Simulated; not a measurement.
## Run report: HfO2, geometry relaxation

- system: HfO2 (3 atoms in the cell)
- method: DFT PBEsol, scalar-relativistic, plane waves, PAW, PAW set soft_1, no spin polarisation

The structure derives from an entry of the Crystallography Open Database. Figures and captions count atoms from 1; the log counts them from 0 in places.

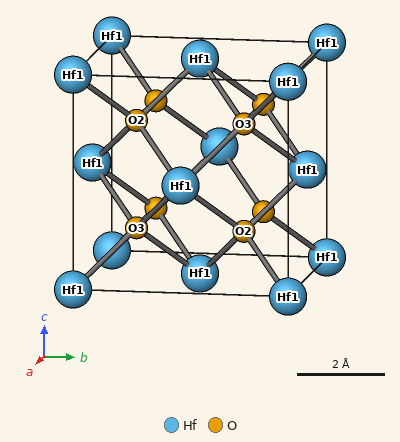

**Figure 1.** The starting structure (ball-and-stick view of the cell 4 times as large as that of the calculation, set on its symmetry axes, seen slightly off an axis; atoms are numbered from 1 in the order of the input). Near neighbours in the crystal (not all of them lie inside the picture): Hf has 8 O at 2.19 Å; O has 4 Hf at 2.19 Å.

### Summary

```json
{"quantity": "outcome", "value": "converged"}
{"quantity": "space group (tolerance 0.01 Å)", "value": "Fm-3m (225)"}
{"quantity": "electrons treated", "value": "38"}
{"quantity": "free energy", "value": "−16725.8507 eV"}
{"quantity": "Fermi energy", "value": "16.811 eV"}
{"quantity": "gap on the k-point mesh", "value": "3.69 eV"}
{"quantity": "pressure", "value": "−0.01 GPa"}
{"quantity": "final volume", "value": "32.09 Å³"}
{"quantity": "largest force (length of the vector) at the end", "value": "under 0.001 eV/Å"}
{"quantity": "final cell", "value": "a = 3.567 Å, b = 3.567 Å, c = 3.567 Å, α = 60.00°, β = 60.00°, γ = 60.00°"}
{"quantity": "hardware", "value": "4 threads of Intel Xeon (Granite Rapids), 12 GiB of memory available, shared host"}
{"quantity": "wall time", "value": "1.5 s (CPU time 4.2 s)"}
{"quantity": "peak memory", "value": "0.38 GiB"}
```

Warnings of the run: the PAW datasets were made with another functional. Spin–orbit coupling is left out, which matters for Hf.

### The input
```yaml
crystal:
  lattice:
    - [0.0, 2.523519732, 2.523519732]
    - [2.523519732, 0.0, 2.523519732]
    - [2.523519732, 2.523519732, 0.0]
  atoms:
    - { symbol: Hf, position: [0.0, 0.0, 0.0] }
    - { symbol: O, position: [0.25, 0.25, 0.25] }
    - { symbol: O, position: [0.75, 0.75, 0.75] }
basis:
  ecutwfc: 420
kpoints:
  mp_grid: { grid: [8, 8, 8] }
hamiltonian:
  xc: pbesol
  pseudopotentials: { kind: paw, paw: { folder: soft_1 } }
scf:
  occupations: { method: gaussian, width: 0.02 }
output:
  forces: true
  stress: true
  eigenvalues: true
  write_density: true
  write_potential: true
  elf: true
  volumetric_format: npy
relax:
  adjacent_minimum: "off"
  f_tol: 0.005
  max_steps: 80
  cell: { stress_tol: 0.05 }
```

Run as:
```bash
dft run input.yaml --threads 4 --pin off --max-ram 8192MiB --backend cpu --events-out ev --progress --plain --runs-dir out
```

### Output
```
Warning: [file] the record states the generating functional pbe (its physics header spells it `PBE`), which answers neither for hamiltonian.xc's functional nor for the pbesol family's — results may be inconsistent (PPs are generated against a specific XC)
Warning: [file] the record states the generating functional pbe (its physics header spells it `PBE`), which answers neither for hamiltonian.xc's functional nor for the pbesol family's — results may be inconsistent (PPs are generated against a specific XC)
Engine: dft, x86_64-unknown-linux-gnu
Pseudopotentials: kind: paw
Pseudopotential: Hf, paw, valence charge 26, recommended cutoff 420 eV (normal), [file]
Pseudopotential: O, paw, valence charge 6, recommended cutoff 420 eV (normal), [file]
Functional definition: PBEsol
  exchange = pbesol_x
  correlation = pbesol_c
Crystal: 3 atoms, lattice volume = 32.140 Å³
Basis set: ecut = 420 eV, 609 PW (Γ), exchange–correlation on 48×48×48 points (8 copies of the dense FFT grid, shifted against one another)
Bands: 23, of which v1, the nominal top of the filled ones, is band 19 counted from 1 (18 counted from 0)
Symmetry: 48 space group operations
Space group: Fm-3m (ITA 225), of the structure as read, at distance tolerance 3.2e-5 Å
k-points: 29 of 512
Non-local potential: Hf, projectors of the file, l = 0: 3, l = 1: 2, l = 2: 2, l = 3: 3
Non-local potential: O, projectors of the file, l = 0: 2, l = 1: 2, l = 2: 1
PAW form: soft (Blöchl's): semilocal exchange-correlation on the pseudo side does not see the compensation charge
PAW frozen core: Hf, regenerated for the run's functional, and the local potential with it (the file was generated under x = pbe(κ = 0.804, μ = 0.2195149727645171), c = pbe(β = 0.06672455060314922))
PAW frozen core: O, regenerated for the run's functional, and the local potential with it (the file was generated under x = pbe(κ = 0.804, μ = 0.2195149727645171), c = pbe(β = 0.06672455060314922))
PAW one-centre angular grid: Hf, 590 points (default); XC on 64 Gauss nodes
PAW one-centre angular grid: O, 110 points (default); XC on 64 Gauss nodes
Initial density: superposition of atomic densities (chi_scale 0.1, normalization cell, long waves kept (reshape's long-wave potential 0.00 eV rms))
Initial wavefunctions: pseudopotential atomic-orbital guess
Functional: x = pbesol(κ = 0.804, μ = 0.12345679012345678), c = pbesol(β = 0.046)
SCF iter   1: F=—  HF=-16726.434429 eV  |F-HF|=—  |Δ(HF+E_count)|=         —  Δρ=9.04e-2  dr2=1.92e0  ethr=3.10e-3  ⟨swp⟩=5.0  Hψ=2548  notcnv=0
preconditioner: auto → none  [insulator: Δε(μ)=3.036 eV  Ē_g=19.272 eV  σ=0.020 eV  W_gap=1.00  n_scr=14 (ndim 8)  ℏωp=39.3 eV  f_vac=0.001  D(μ)=0.00/eV (n_scr^D=0)  ε∞_Penn≈5.2]
SCF iter   2: F=—  HF=-16725.872271 eV  |F-HF|=—  |Δ(HF+E_count)|=   5.62e-1  Δρ=2.85e-2  dr2=1.36e-1  ethr=3.10e-3  ⟨swp⟩=2.7  Hψ=1588  notcnv=0
SCF iter   3: F=—  HF=-16725.850813 eV  |F-HF|=—  |Δ(HF+E_count)|=   2.15e-2  Δρ=1.07e-2  dr2=1.91e-2  ethr=3.58e-4  ⟨swp⟩=2.0  Hψ=1160  notcnv=0
SCF iter   4: F=—  HF=-16725.848481 eV  |F-HF|=—  |Δ(HF+E_count)|=   2.33e-3  Δρ=4.40e-3  dr2=2.74e-3  ethr=5.03e-5  ⟨swp⟩=2.2  Hψ=1341  notcnv=0
SCF iter   5: F=—  HF=-16725.850726 eV  |F-HF|=—  |Δ(HF+E_count)|=   2.24e-3  Δρ=1.17e-3  dr2=3.06e-4  ethr=7.20e-6  ⟨swp⟩=2.4  Hψ=1101  notcnv=0
SCF iter   6: F=—  HF=-16725.850619 eV  |F-HF|=—  |Δ(HF+E_count)|=   1.07e-4  Δρ=9.85e-5  dr2=1.42e-6  ethr=8.04e-7  ⟨swp⟩=2.0  Hψ=1107  notcnv=0
SCF iter   7: F=—  HF=-16725.850596 eV  |F-HF|=—  |Δ(HF+E_count)|=   2.34e-5  Δρ=2.35e-5  dr2=5.10e-8  ethr=2.63e-10  ⟨swp⟩=11.1  Hψ=6508  notcnv=0
SCF iter   8: F=-16725.850596 eV  HF=-16725.850596 eV  |F-HF|=5.29e-9  |Δ(HF+E_count)|=   3.94e-8  Δρ=4.67e-6  dr2=3.61e-9  ethr=1.34e-10  ⟨swp⟩=5.9  Hψ=4471  notcnv=0
SCF 1 converged in 8 iterations: F = -16725.850596 eV  dr2 = 3.61e-9
  greatest PAW one-centre occupation: 0.999 electrons in one spin orbital (limit 2), on the Hf atom at site 0 (counted from 0), in its partial waves of l = 3
relax step   1: F+E_penalty+E_count = -16725.85059575 eV  Δ(F+E_penalty+E_count) = +0.000e0 eV  max|allowed force component| = 2.698e-18 eV/Å  Δτ_max = 0.0000 Å  P = -0.395 GPa  Ω = 32.140 Å³  (8 SCF iters, dr2 threshold 1.00e-7 eV, accepted)
Crystal: 3 atoms, lattice volume = 32.085 Å³
Initial density: handed on by an earlier stage of this run
Initial wavefunctions: those handed on with the density
iter 1 solved again at ethr=6.12e-8 eV; its pass at ethr=3.10e-3 eV (dr2=2.33e-5 eV) is discarded
SCF iter   1: F=—  HF=-16725.850906 eV  |F-HF|=—  |Δ(HF+E_count)|=         —  Δρ=2.57e-4  dr2=1.75e-5  ethr=6.12e-8  ⟨swp⟩=2.0  Hψ=3513  notcnv=0
preconditioner: auto → none  [insulator: Δε(μ)=3.689 eV  Ē_g=18.261 eV  σ=0.020 eV  W_gap=1.00  n_scr=14 (ndim 8)  ℏωp=39.3 eV  f_vac=0.061  D(μ)=0.00/eV (n_scr^D=0)  ε∞_Penn≈5.6]
SCF iter   2: F=—  HF=-16725.850871 eV  |F-HF|=—  |Δ(HF+E_count)|=   3.51e-5  Δρ=8.85e-5  dr2=2.38e-6  ethr=4.60e-8  ⟨swp⟩=2.0  Hψ=1101  notcnv=0
SCF iter   3: F=—  HF=-16725.850870 eV  |F-HF|=—  |Δ(HF+E_count)|=   4.47e-7  Δρ=5.60e-5  dr2=8.10e-7  ethr=6.27e-9  ⟨swp⟩=2.0  Hψ=1095  notcnv=0
SCF iter   4: F=-16725.850870 eV  HF=-16725.850870 eV  |F-HF|=1.59e-8  |Δ(HF+E_count)|=   1.35e-7  Δρ=1.21e-5  dr2=2.42e-8  ethr=7.89e-10  ⟨swp⟩=10.2  Hψ=5319  notcnv=0
SCF 2 converged in 4 iterations: F = -16725.850870 eV  dr2 = 2.42e-8
relax step   2: F+E_penalty+E_count = -16725.85086995 eV  Δ(F+E_penalty+E_count) = -2.742e-4 eV  max|allowed force component| = 1.870e-17 eV/Å  Δτ_max = 0.0000 Å  P = +0.069 GPa  Ω = 32.085 Å³  energy of the carried Pulay correction = +2.181e-4 eV  (4 SCF iters, dr2 threshold 3.00e-7 eV, accepted)
Crystal: 3 atoms, lattice volume = 32.094 Å³
iter 1 solved again at ethr=1.33e-9 eV; its pass at ethr=3.10e-3 eV (dr2=5.05e-7 eV) is discarded
SCF iter   1: F=—  HF=-16725.850870 eV  |F-HF|=—  |Δ(HF+E_count)|=         —  Δρ=4.28e-5  dr2=3.92e-7  ethr=1.33e-9  ⟨swp⟩=2.0  Hψ=3522  notcnv=0
preconditioner: auto → none  [insulator: Δε(μ)=3.688 eV  Ē_g=18.258 eV  σ=0.020 eV  W_gap=1.00  n_scr=14 (ndim 8)  ℏωp=39.3 eV  f_vac=0.061  D(μ)=0.00/eV (n_scr^D=0)  ε∞_Penn≈5.6]
SCF iter   2: F=—  HF=-16725.850839 eV  |F-HF|=—  |Δ(HF+E_count)|=   3.04e-5  Δρ=1.35e-5  dr2=6.73e-8  ethr=1.03e-9  ⟨swp⟩=2.0  Hψ=1102  notcnv=0
SCF iter   3: F=—  HF=-16725.850839 eV  |F-HF|=—  |Δ(HF+E_count)|=   1.70e-8  Δρ=8.15e-6  dr2=1.49e-8  ethr=3.15e-11  ⟨swp⟩=8.5  Hψ=4563  notcnv=0
SCF iter   4: F=-16725.850839 eV  HF=-16725.850839 eV  |F-HF|=1.78e-10  |Δ(HF+E_count)|=   4.53e-9  Δρ=1.08e-6  dr2=2.75e-10  ethr=3.15e-11  ⟨swp⟩=7.3  Hψ=3874  notcnv=0
SCF 3 converged in 4 iterations: F = -16725.850839 eV  dr2 = 2.75e-10
relax step   3: F+E_penalty+E_count = -16725.85083921 eV  Δ(F+E_penalty+E_count) = +3.074e-5 eV  max|allowed force component| = 2.217e-17 eV/Å  Δτ_max = 0.0000 Å  P = -0.001 GPa  Ω = 32.094 Å³  energy of the carried Pulay correction = +1.856e-4 eV  (4 SCF iters, dr2 threshold 1.20e-8 eV, accepted)
Initial wavefunctions: pseudopotential atomic-orbital guess (no wavefunctions were taken with the density)
iter 1 solved again at ethr=2.29e-8 eV; its pass at ethr=3.10e-3 eV (dr2=8.71e-6 eV) is discarded
SCF iter   1: F=—  HF=-16725.850679 eV  |F-HF|=—  |Δ(HF+E_count)|=         —  Δρ=1.13e-5  dr2=6.59e-9  ethr=2.29e-8  ⟨swp⟩=4.0  Hψ=4977  notcnv=0
SCF iter   2: F=—  HF=-16725.850651 eV  |F-HF|=—  |Δ(HF+E_count)|=   2.76e-5  Δρ=6.17e-6  dr2=1.71e-9  ethr=1.73e-11  ⟨swp⟩=3.3  Hψ=1680  notcnv=0
SCF iter   3: F=—  HF=-16725.850651 eV  |F-HF|=—  |Δ(HF+E_count)|=   2.21e-9  Δρ=2.11e-6  dr2=3.14e-10  ethr=4.50e-12  ⟨swp⟩=2.0  Hψ=1155  notcnv=0
SCF iter   4: F=-16725.850651 eV  HF=-16725.850651 eV  |F-HF|=0.00e0  |Δ(HF+E_count)|=  2.22e-10  Δρ=4.91e-7  dr2=2.81e-11  ethr=1.00e-12  ⟨swp⟩=6.0  Hψ=4083  notcnv=0
SCF 4 converged in 4 iterations: F = -16725.850651 eV  dr2 = 2.81e-11
relax step   4: F+E_penalty+E_count = -16725.85065146 eV  Δ(F+E_penalty+E_count) = +1.878e-4 eV  max|allowed force component| = 2.082e-17 eV/Å  Δτ_max = 0.0000 Å  P = -0.011 GPa  Ω = 32.094 Å³  stress off target by 1.14e-2 GPa  SCF on the basis re-selected at this cell (its energy is not comparable with the rows above)  (4 SCF iters)
```

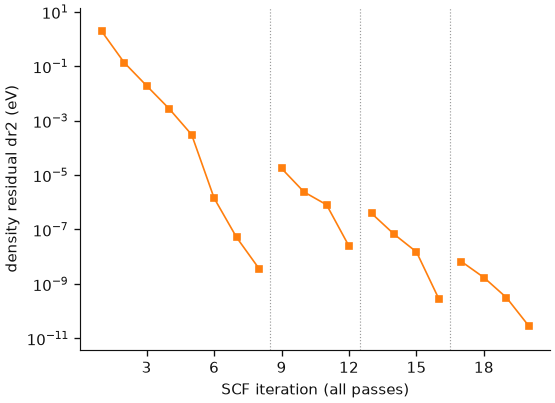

**Figure 2.** Convergence of the self-consistent field: density residual dr2 against the SCF iteration. The dotted lines part the SCF passes of the relaxation: geometry steps, rejected trials and re-solves on a re-selected basis. The passes take 8, 4, 4 and 4 iterations.

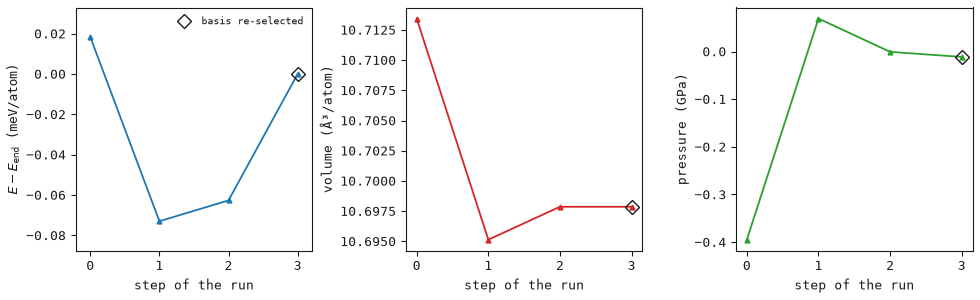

**Figure 3.** Progress of the relaxation, step by step (the first geometry is step 0 here and step 1 in the log). Over 2 geometry steps the energy falls by 0.1 meV per atom. All forces vanish by symmetry, so only the cell relaxes. Pressure: −0.39 GPa at the start and −0.01 GPa at the end. The atoms keep their places relative to the cell (all moves are under 0.005 Å). The volume changes by −0.1 %, with a = b = c 5.047 → 5.045 Å (0.0 %). The space group stays Fm-3m (No. 225). A last SCF at the same geometry on a re-selected plane-wave basis shifts the energy by +0.1 meV per atom.

```
basis re-selected at this cell: Δ(F+E_penalty+E_count) = +1.878e-4 eV, ΔP = -0.011 GPa vs the last step (what re-selecting the basis moved, of the pressure what is left beyond the Pulay correction that the steps carried, after the strain that the cell walked since its last selection, with what the two solves' SCF thresholds leave and, on support functions, any second-order correction that the steps lacked; it is no measure of the basis error at this ecutwfc). This SCF's stress stands 1.14e-2 GPa from its target on what of the cell is left free (relax.cell.stress_tol is 5.00e-2 GPa) and its largest allowed force component is 2.08e-17 eV/Å (relax.f_tol is 5.00e-3 eV/Å): within both
SCF converged after 4 iterations
Free energy (F): -16725.850651 eV
Harris-Foulkes:  -16725.850651 eV  (|F-HF|=0.00e0)
Internal energy: -16725.850651 eV  (E = F + TS)
E sigma→0 (E₀):  -16725.850651 eV
Fermi energy:    16.811191 eV
--- Per-component energies (eV) ---
  E_band       = 13.551458
  E_kinetic    = 742.633153
  E_local      = -6936.066248  (includes V_loc(G=0)·N_el)
  E_nonlocal   = 176.431037
  E_hartree    = 3309.441177
  E_xc         = -406.038159
  E_vxc        = -436.285141  (∫ρ·V_xc dr)
  E_paw        = -7892.720212  (= ΣΔE_a)
  E_vpaw       = -152.045439  (= ΣTr[D̂ρ^β])
  E_aug_tail   = 0.001713  (compensation charges beyond the density's cutoff)
  E_ewald      = -5720.854745
  E_core_change = 1.321632  (= ΣΔE_core)
  E_smearing   = -0.000000  (= −TS)
  E_closure    = -0.000000  (closes the sum)
  Σ components = -16725.850651   (vs F -16725.850651, Δ=0.00e0)
--- Forces (eV/Å), atoms counted from 1 ---
  atom   1  Hf    -0.00000000     0.00000000    -0.00000000
  atom   2  O      0.00000000     0.00000000     0.00000000
  atom   3  O     -0.00000000    -0.00000000    -0.00000000
  max |Σ_I F_I| component: 2.89e-18 eV/Å
--- Stress (GPa, compression-positive) ---
       -0.011386      -0.000000      -0.000000
       -0.000000      -0.011386      -0.000000
       -0.000000      -0.000000      -0.011386
  P = ⅓ Tr σ = -0.0114 GPa (-0.114 kbar)
--- Band table (eV; the first three rows and the last of 29) ---
  k-point 0: bands = ["-45.9768", "-14.5045", "-14.5045", "-14.5045", "-3.8641", "-0.8746", "4.1520", "4.1520", "4.1520", "4.2228", "4.2228", "4.2228", "4.4459", "9.4153", "9.4153", "9.4153", "14.3334", "14.3334", "14.3334", "18.7749", "18.7749", "20.6733", "25.5690"]
  k-point 1: bands = ["-45.9745", "-14.5806", "-14.5128", "-14.5128", "-3.6454", "-1.0262", "4.1555", "4.1555", "4.1560", "4.2164", "4.2164", "4.2229", "4.3943", "9.5741", "9.5741", "9.8682", "13.8613", "14.0316", "14.0316", "19.0811", "19.0811", "21.2879", "24.8247"]
  k-point 2: bands = ["-45.9689", "-14.7564", "-14.5325", "-14.5325", "-3.1317", "-1.3309", "4.1624", "4.1624", "4.1691", "4.2042", "4.2042", "4.2233", "4.3055", "9.9603", "9.9603", "10.8969", "12.9259", "13.4926", "13.4926", "19.5337", "19.5337", "21.9314", "24.2569"]
  k-point 28: bands = ["-45.9559", "-14.8334", "-14.8334", "-14.6450", "-1.8239", "-1.8239", "4.1769", "4.1825", "4.1852", "4.1876", "4.1876", "4.2141", "4.2141", "9.5148", "9.7040", "12.3095", "12.3095", "13.4781", "14.7527", "19.7363", "20.1000", "22.1272", "22.1272"]
--- Relaxed structure (3 steps of the walk, 3 accepted, 1 SCFs on fresh bases) ---
  F+E_penalty+E_count = -16725.85065146 eV   max|allowed force component| = 2.082e-17 eV/Å   (the final SCF, on the basis selected at the relaxed cell)
  cell:  # Å, volume = 32.0936 Å³
    - [7.32459729728741e-35, 2.522296003266049, 2.522296003266049]
    - [2.522296003266049, 2.5476860164477947e-35, 2.522296003266049]
    - [2.522296003266049, 2.522296003266049, 5.413832784951564e-35]
  atoms:
    - { symbol: Hf, position: [4.572029898359509e-35, -5.9732026185233e-35, -1.7249661797288276e-35] }
    - { symbol: O, position: [0.24999999999999997, 0.24999999999999997, 0.24999999999999997] }
    - { symbol: O, position: [0.75, 0.75, 0.75] }
```

### Trajectory as extended XYZ (Å, eV, eV/Å), 4 frames, from step=1 to step=4
```
3
Lattice="0.0000 2.5235 2.5235 2.5235 0.0000 2.5235 2.5235 2.5235 0.0000" Properties=species:S:1:pos:R:3:forces:R:3 step=1 energy=-16725.85060 pressure_GPa=-0.39
Hf    0.0000    0.0000    0.0000    0.0000   0.0000   0.0000
O     1.2618    1.2618    1.2618    0.0000   0.0000   0.0000
O     3.7853    3.7853    3.7853    0.0000   0.0000   0.0000
3
Lattice="0.0000 2.5221 2.5221 2.5221 0.0000 2.5221 2.5221 2.5221 0.0000" Properties=species:S:1:pos:R:3:forces:R:3 step=2 energy=-16725.85087 pressure_GPa=0.07
Hf    0.0000    0.0000    0.0000    0.0000   0.0000   0.0000
O     1.2610    1.2610    1.2610    0.0000   0.0000   0.0000
O     3.7831    3.7831    3.7831    0.0000   0.0000   0.0000
3
Lattice="0.0000 2.5223 2.5223 2.5223 0.0000 2.5223 2.5223 2.5223 0.0000" Properties=species:S:1:pos:R:3:forces:R:3 step=3 energy=-16725.85084 pressure_GPa=-0.00
Hf    0.0000    0.0000    0.0000    0.0000   0.0000   0.0000
O     1.2611    1.2611    1.2611    0.0000   0.0000   0.0000
O     3.7834    3.7834    3.7834    0.0000   0.0000   0.0000
3
Lattice="0.0000 2.5223 2.5223 2.5223 0.0000 2.5223 2.5223 2.5223 0.0000" Properties=species:S:1:pos:R:3:forces:R:3 step=4 energy=-16725.85065 pressure_GPa=-0.01
Hf    0.0000    0.0000    0.0000    0.0000   0.0000   0.0000
O     1.2611    1.2611    1.2611    0.0000   0.0000   0.0000
O     3.7834    3.7834    3.7834    0.0000   0.0000   0.0000
```

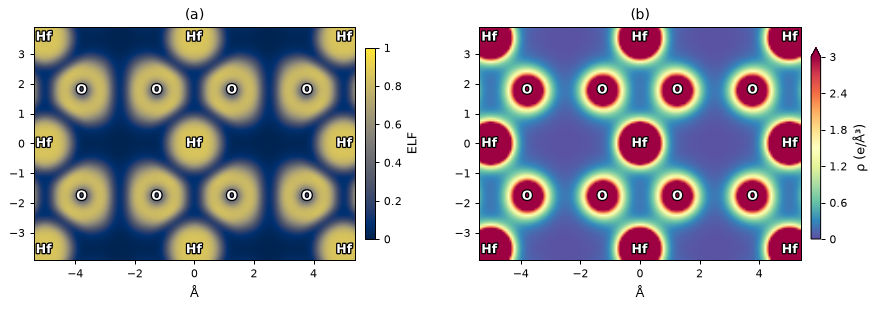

**Figure 4.** (a) ELF; (b) valence charge density (pseudo) on the (011) plane of the conventional cell. The section cuts through Hf and O sites. Hf–O (2.18 Å): ρ at the midpoint is about 0.56 e/Å³; the ELF peaks at about 0.85 in the valence shell of O, 0.6 Å from its nucleus, and drops to about 0.15 between the two atoms. Away from the nuclei the density in this plane falls to 0.02 e/Å³ at its lowest. The strong features right at Hf lie inside the PAW spheres (semicore, d or f shells) and say nothing about bonding. The fields are those of the smooth PAW valence density.

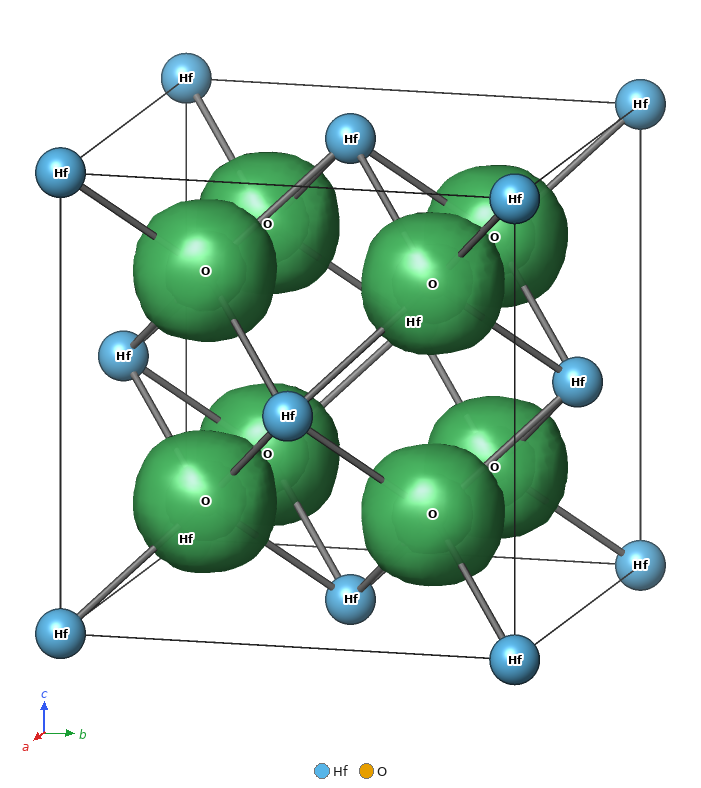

**Figure 5.** Isosurface of the ELF at 0.75 (green), seen slightly off an axis. Core shells and regions of very low density are left out. Sticks mark near contacts. The outline is the cell set on symmetry axes. Along the contacts the grid gives the following. Hf–O (2.18 Å): the ELF peaks at about 0.85 in the valence shell of O, 0.6 Å from its nucleus, and drops to about 0.15 between the two atoms.
